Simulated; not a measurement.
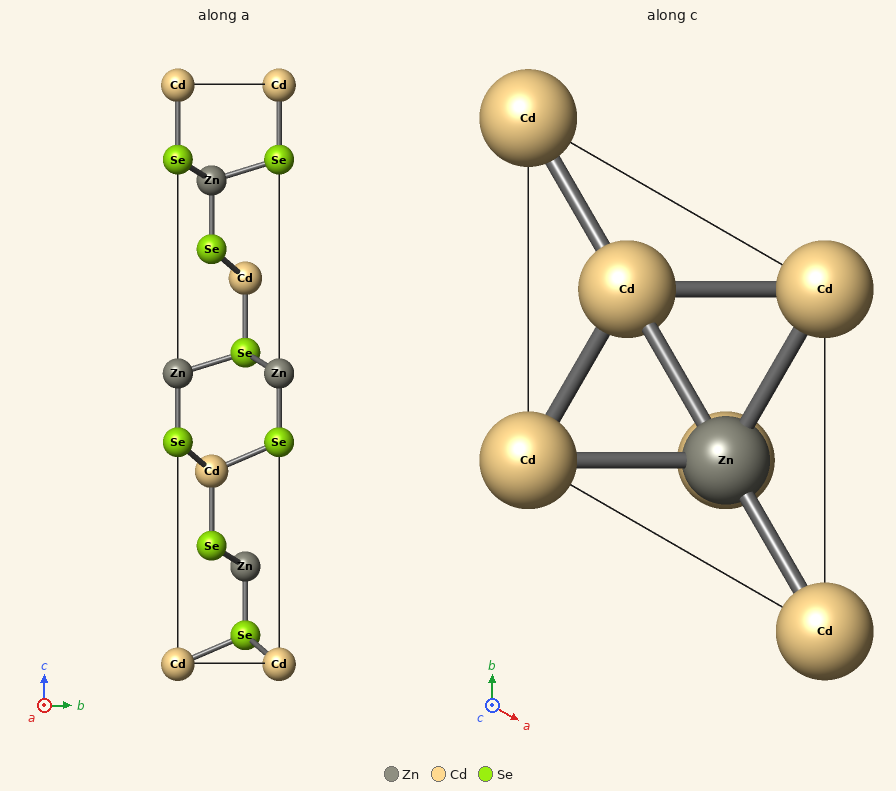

Drawn in the ball-and-stick manner and seen along the a axis and along the c axis. Lines trace the edges of the conventional unit cell.

ZnCdSe₂, space group R3m (No. 160), a = 4.16 Å, b = 4.16 Å, c = 20.59 Å, α = 90.00°, β = 90.00°, γ = 120.00°.

Computational set-up: DFT, HSE06, plane waves, PAW, a 420 eV plane-wave basis, k-points about 0.30 Å⁻¹ apart, no spin polarisation.

Is it conducting or gapped at this level?

Answer. A semiconductor at this level, with a gap of 1.69 eV, direct.

State the hydrostatic pressure.

Answer. The computed pressure is 0.6 GPa (compressed: it would expand).

Starting structure: a structure listed in the Materials Project. Earlier steps of the study may have refined or changed the cell and positions. It was run through an electronic-structure code as a DFT input.

Timing: the HSE06 single point behind this (4 atoms in its input) took 4.4 min (wall time) on 4 threads of Arm Neoverse V1, with a peak memory of 3.1 GiB. The host was shared, and the program was a development build.
